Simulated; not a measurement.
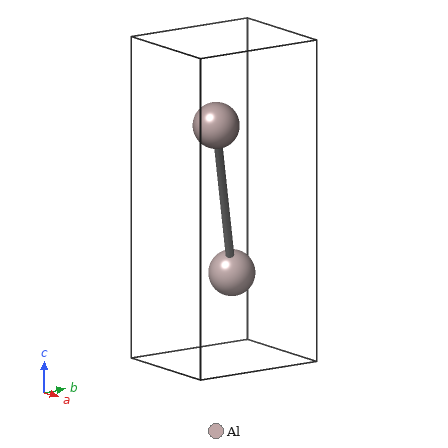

System: Al, space group P6_3/mmc (No. 194). The picture shows the cell.

The given structure:
```
CELL_PARAMETERS angstrom
2.81246 0.00000 0.00000
-1.40623 2.43566 0.00000
0.00000 0.00000 4.86685
ATOMIC_POSITIONS crystal
Al 0.66667 0.33333 0.75000
Al 0.33333 0.66667 0.25000
```

Method: one atom of a crystal moved over a plane, all else fixed, by plane-wave density functional theory with PAW datasets, free energies less that of the undisturbed cell. Level: r2SCAN, no spin polarisation.

```csv
setting,value
wave cutoff,500 eV
k mesh,18×18×10
occupations,Gaussian
smearing width,0.15 eV
k shift,"(0, 0, 0) (mesh steps)"
start,as given
moved atom,1
direction 1,"(0.7071, 0.7071, 0) (Cartesian unit vector)"
direction 2,"(0, 0, 1) (Cartesian unit vector)"
```

What does the calculation give for the map of the energy change over displacement d2 and displacement d1? The grid: displacement d2 −0.3, −0.15, 0, 0.15, 0.3 Å; displacement d1 −0.3, −0.15, 0, 0.15, 0.3 Å.

At the origin the energy is lower than all eight neighbouring grid points, so a minimum lies at or close to the given structure. The energy change is least, 0.0000 eV/cell, at displacement d2 of 0 Å and displacement d1 of 0 Å, and largest, 0.2600 eV/cell, at displacement d2 of −0.3 Å and displacement d1 of 0.3 Å (and at equivalent points). Near the origin the softest direction lies along displacement d1; the curvature across the valley is 4.5 times that along it.

Energy change (eV/cell); rows displacement d1 (Å), columns displacement d2 (Å):
```csv
,-0.3,-0.15,0,0.15,0.3
-0.3,0.2393,0.0824,0.0330,0.0824,0.2393
-0.15,0.2036,0.0560,0.0093,0.0560,0.2036
0,0.1896,0.0456,0.0000,0.0456,0.1896
0.15,0.2063,0.0579,0.0110,0.0579,0.2063
0.3,0.2600,0.0974,0.0463,0.0974,0.2600
```

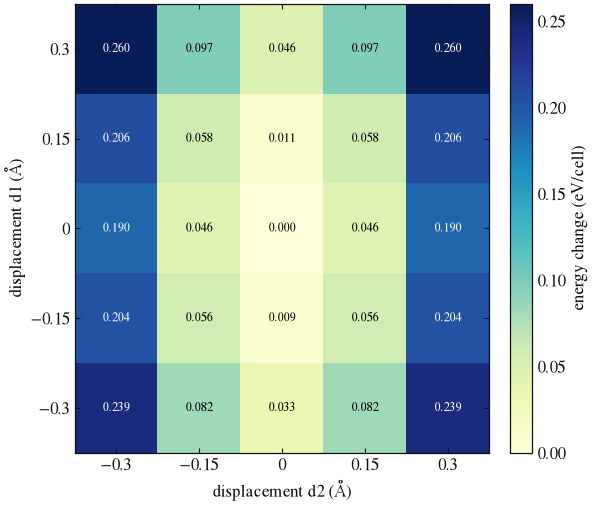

Note: reference crystal is not relaxed.

Time and hardware: 15 of the runs behind this (r2SCAN single point; inputs of 2 atoms) needed 7.3 to 73 s of wall time each (median 51 s), on one thread of Arm Neoverse V1. Launch command: `dft run input.yaml --threads 1 --pin off --max-ram 2560MiB --backend cpu --events-out ev --progress --plain --runs-dir out`. The hosts were shared with other jobs. The program was a development build.
